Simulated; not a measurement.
# Ir: a changed input and its effect

System: Ir (1 atom in the cell).
Method of run A: DFT r2SCAN, scalar-relativistic, plane waves, PAW, no spin polarisation.

The structure derives from an entry of the Crystallography Open Database. Text and figures count atoms from 1; the logs count them from 0 in places.

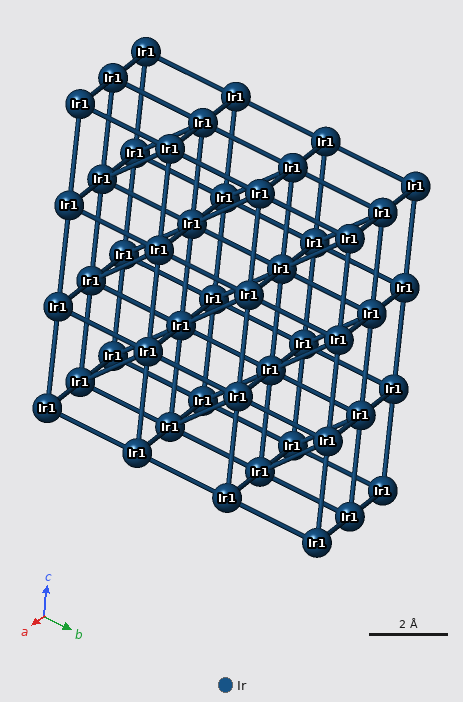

Fig. 1: The input geometry (ball-and-stick view of the reduced cell, repeated 2 × 3 × 3, seen slightly off an axis; atoms are numbered from 1 in the order of the input). An atom can appear more than once, as a periodic image. Near neighbours in the periodic cell (some may lie outside the picture): Ir has 8 Ir at 2.64 Å.

## Input, run A
```yaml
crystal:
  lattice:
    - [0.0, 2.154898871, 1.5235135018]
    - [2.154898871, 0.0, 1.5235135018]
    - [2.154898871, 2.154898871, 0.0]
  atoms:
    - { symbol: Ir, position: [0.0, 0.0, 0.0] }
basis:
  ecutwfc: 500
kpoints:
  mp_grid: { grid: [24, 24, 24] }
hamiltonian:
  xc: r2scan
scf:
  occupations: { method: gaussian, width: 0.15 }
output:
  forces: true
  stress: true
  eigenvalues: true
```

Launched with:
```bash
dft run input.yaml --threads 1 --pin off --max-ram 2560MiB --backend cpu --events-out ev --progress --plain --runs-dir out
```

Hardware: 1 thread of Intel Xeon @ 2.50GHz (Skylake/Cascade Lake), 192 GiB of memory available, shared host.

## Output, shortened to warnings, some set-up lines, iterations and results (run A)
```
Basis set: ecut = 500 eV, 369 PW (Γ), exchange–correlation on 80×80×96 points (64 copies of the dense FFT grid, shifted against one another)
Symmetry: 16 space group operations
k-points: 1063 of 13824
Initial density: superposition of atomic densities (neutral atoms: chi_scale 0, normalization atom), corrected by the library's trained network
[...]
SCF iter   1: F=—  HF=-11947.991348 eV  |F-HF|=—  |Δ(HF+E_count)|=         —  Δρ=1.38e-2  dr2=1.56e-2  dr2_τ=4.06e-2  ethr=1.77e-3  ⟨swp⟩=5.0  Hψ=78120  notcnv=0
SCF iter   2: F=—  HF=-11948.015627 eV  |F-HF|=—  |Δ(HF+E_count)|=   2.43e-2  Δρ=5.49e-3  dr2=1.03e-3  dr2_τ=7.95e-4  ethr=9.20e-5  ⟨swp⟩=2.4  Hψ=31413  notcnv=0  defer=189
SCF iter   3: F=—  HF=-11948.016353 eV  |F-HF|=—  |Δ(HF+E_count)|=   7.26e-4  Δρ=2.01e-3  dr2=1.31e-4  dr2_τ=2.37e-5  ethr=6.05e-6  ⟨swp⟩=2.0  Hψ=16770  notcnv=0  defer=189
SCF iter   4: F=—  HF=-11948.016496 eV  |F-HF|=—  |Δ(HF+E_count)|=   1.43e-4  Δρ=1.70e-4  dr2=2.13e-6  dr2_τ=2.14e-7  ethr=7.70e-7  ⟨swp⟩=2.1  Hψ=18944  notcnv=0  defer=189
SCF iter   5: F=—  HF=-11948.016496 eV  |F-HF|=—  |Δ(HF+E_count)|=   4.59e-7  Δρ=6.63e-5  dr2=5.81e-7  dr2_τ=7.97e-8  ethr=1.25e-8  ⟨swp⟩=2.0  Hψ=21846  notcnv=0  defer=189
SCF iter   6: F=-11948.016496 eV  HF=-11948.016496 eV  |F-HF|=1.87e-8  |Δ(HF+E_count)|=   1.73e-7  Δρ=1.44e-5  dr2=2.78e-8  dr2_τ=8.14e-10  ethr=5.88e-10  ⟨swp⟩=4.0  Hψ=53836 …
SCF 1 converged in 6 iterations: F = -11948.016496 eV  dr2 = 2.78e-8
SCF converged after 6 iterations
Free energy (F): -11948.016496 eV
Harris-Foulkes:  -11948.016496 eV  (|F-HF|=1.87e-8)
Internal energy: -11947.986474 eV  (E = F + TS)
E sigma→0 (E₀):  -11948.001485 eV
Entropy (-TS):   -0.030022 eV (-30.022 meV/atom)
Fermi energy:    25.306826 eV
--- Per-component energies (eV) ---
  E_band       = -97.716585
  E_kinetic    = 625.730070
  E_local      = -1070.252038  (includes V_loc(G=0)·N_el)
  E_nonlocal   = 74.950918
  E_hartree    = 412.672194
  E_xc         = -255.598048
  E_vxc        = -333.826318  (∫ρ·V_xc dr)
  E_paw        = -9250.269122  (= ΣΔE_a)
  E_vpaw       = -240.428879  (= ΣTr[D̂ρ^β])
  E_aug_tail   = -0.000021  (compensation charges beyond the density's cutoff)
  E_vtau       = 20.771902  (kinetic-family band-sum trace: ∫τ·v_τ [+ j·A + Jᵃ·Aᵃ] dr)
  E_ewald      = -2484.903534
  E_core_change = -0.316894  (= ΣΔE_core)
  E_smearing   = -0.030022  (= −TS)
  E_closure    = 0.000000  (closes the sum)
  Σ components = -11948.016496   (vs F -11948.016496, Δ=0.00e0)
--- Forces (eV/Å), atoms counted from 1 ---
  atom   1  Ir     0.00000000     0.00000000     0.00000000
  max |Σ_I F_I| component: 0.00e0 eV/Å
--- Stress (GPa, compression-positive) ---
       14.592847       0.000000       0.000000
        0.000000      14.592847       0.000000
        0.000000      -0.000000      14.457785
  P = ⅓ Tr σ = 14.5478 GPa (145.478 kbar)
```

The input of run B differs as follows (lines with − go, lines with + come):
```diff
-    - [0.0, 2.154898871, 1.5235135018]
-    - [2.154898871, 0.0, 1.5235135018]
-    - [2.154898871, 2.154898871, 0.0]
+    - [0.0, 2.216131768, 1.4404856492]
+    - [2.216131768, 0.0, 1.4404856492]
+    - [2.216131768, 2.216131768, 0.0]
```

What does this change do to the results?

With the same functional and potentials, run B lies 130.5 meV per atom lower. The pressure goes from 14.55 to 12.58 GPa. The number of SCF iterations is the same. The plane waves at Γ go from 369 to 357.

## Output, shortened to warnings, some set-up lines, iterations and results (run B)
```
Basis set: ecut = 500 eV, 357 PW (Γ), exchange–correlation on 80×80×96 points (64 copies of the dense FFT grid, shifted against one another)
Symmetry: 16 space group operations
k-points: 1063 of 13824
Initial density: superposition of atomic densities (neutral atoms: chi_scale 0, normalization atom), corrected by the library's trained network
[...]
SCF iter   1: F=—  HF=-11948.122031 eV  |F-HF|=—  |Δ(HF+E_count)|=         —  Δρ=2.25e-2  dr2=2.76e-2  dr2_τ=4.71e-2  ethr=1.77e-3  ⟨swp⟩=5.0  Hψ=78619  notcnv=0
SCF iter   2: F=—  HF=-11948.146161 eV  |F-HF|=—  |Δ(HF+E_count)|=   2.41e-2  Δρ=9.06e-3  dr2=2.50e-3  dr2_τ=8.37e-4  ethr=1.62e-4  ⟨swp⟩=2.8  Hψ=29349  notcnv=0  defer=287
SCF iter   3: F=—  HF=-11948.146880 eV  |F-HF|=—  |Δ(HF+E_count)|=   7.19e-4  Δρ=2.62e-3  dr2=2.01e-4  dr2_τ=4.76e-5  ethr=1.47e-5  ⟨swp⟩=1.1  Hψ=13809  notcnv=0  defer=287
SCF iter   4: F=—  HF=-11948.146993 eV  |F-HF|=—  |Δ(HF+E_count)|=   1.13e-4  Δρ=3.21e-4  dr2=6.39e-6  dr2_τ=2.14e-6  ethr=1.18e-6  ⟨swp⟩=2.2  Hψ=17626  notcnv=0  defer=287
SCF iter   5: F=—  HF=-11948.146995 eV  |F-HF|=—  |Δ(HF+E_count)|=   2.00e-6  Δρ=9.79e-5  dr2=3.16e-7  dr2_τ=6.59e-8  ethr=3.76e-8  ⟨swp⟩=2.7  Hψ=22215  notcnv=0  defer=287
SCF iter   6: F=-11948.146996 eV  HF=-11948.146996 eV  |F-HF|=1.86e-9  |Δ(HF+E_count)|=   4.20e-7  Δρ=9.93e-6  dr2=7.67e-9  dr2_τ=7.18e-9  ethr=5.88e-10  ⟨swp⟩=6.3  Hψ=64692  …
SCF 1 converged in 6 iterations: F = -11948.146996 eV  dr2 = 7.67e-9
SCF converged after 6 iterations
Free energy (F): -11948.146996 eV
Harris-Foulkes:  -11948.146996 eV  (|F-HF|=1.86e-9)
Internal energy: -11948.130505 eV  (E = F + TS)
E sigma→0 (E₀):  -11948.138750 eV
Entropy (-TS):   -0.016491 eV (-16.491 meV/atom)
Fermi energy:    25.253448 eV
--- Per-component energies (eV) ---
  E_band       = -98.305323
  E_kinetic    = 625.390257
  E_local      = -1070.430949  (includes V_loc(G=0)·N_el)
  E_nonlocal   = 74.796038
  E_hartree    = 412.667752
  E_xc         = -255.631038
  E_vxc        = -333.820621  (∫ρ·V_xc dr)
  E_paw        = -9250.179941  (= ΣΔE_a)
  E_vpaw       = -240.318187  (= ΣTr[D̂ρ^β])
  E_aug_tail   = -0.000022  (compensation charges beyond the density's cutoff)
  E_vtau       = 20.741978  (kinetic-family band-sum trace: ∫τ·v_τ [+ j·A + Jᵃ·Aᵃ] dr)
  E_ewald      = -2484.425709
  E_core_change = -0.316894  (= ΣΔE_core)
  E_smearing   = -0.016491  (= −TS)
  E_closure    = 0.000000  (closes the sum)
  Σ components = -11948.146996   (vs F -11948.146996, Δ=0.00e0)
--- Forces (eV/Å), atoms counted from 1 ---
  atom   1  Ir    -0.00000000     0.00000000     0.00000000
  max |Σ_I F_I| component: 2.47e-32 eV/Å
--- Stress (GPa, compression-positive) ---
       25.928550       0.000000       0.000000
        0.000000      25.928550       0.000000
        0.000000       0.000000     -14.102946
  P = ⅓ Tr σ = 12.5847 GPa (125.847 kbar)
```

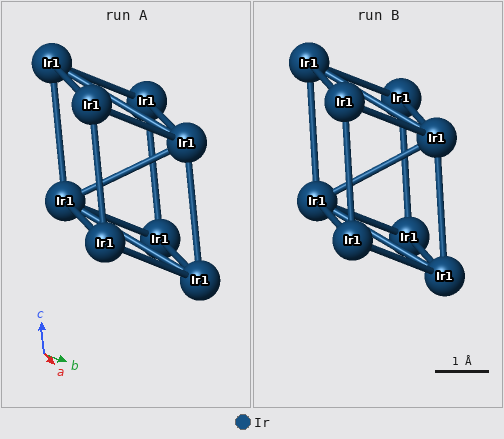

Fig. 2: The two input geometries at one scale (ball-and-stick view of the reduced cell, seen slightly off an axis). No atom moves by more than 0.005 Å relative to the cell. The drawn cell changes at constant volume: a = b = c 2.639 → 2.643 Å (+0.2 %), α 109.5° → 107.3°, β 109.5° → 107.3°, γ 109.5° → 114.0°. Among the contacts that change: Ir1–Ir1 3.047 → 2.881 Å.

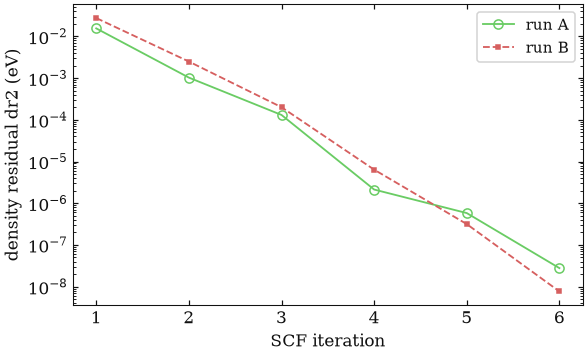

Fig. 3: Convergence of the two runs: density residual dr2 against the SCF iteration. Run A takes 6 iterations in all, and run B takes 6.

## The two runs side by side

```csv
quantity,run A,run B
outcome,converged,converged
free energy per atom (eV),−11948.0165,−11948.1470
"energy per atom, smearing taken to zero (eV)",−11948.0015,−11948.1388
gap on the mesh (eV),0.00,0.00
pressure (GPa),14.55,12.58
largest force (eV/Å),0.000,0.000
SCF iterations,6,6
irreducible k-points,1063,1063
plane waves at Γ,369,357
wall time (shared host),27 s,33 s
```

For both runs: Spin–orbit coupling is left out, which matters for Ir. For run A: The cell is under a pressure of 14.5 GPa at this level, so it is not at its volume of zero pressure.
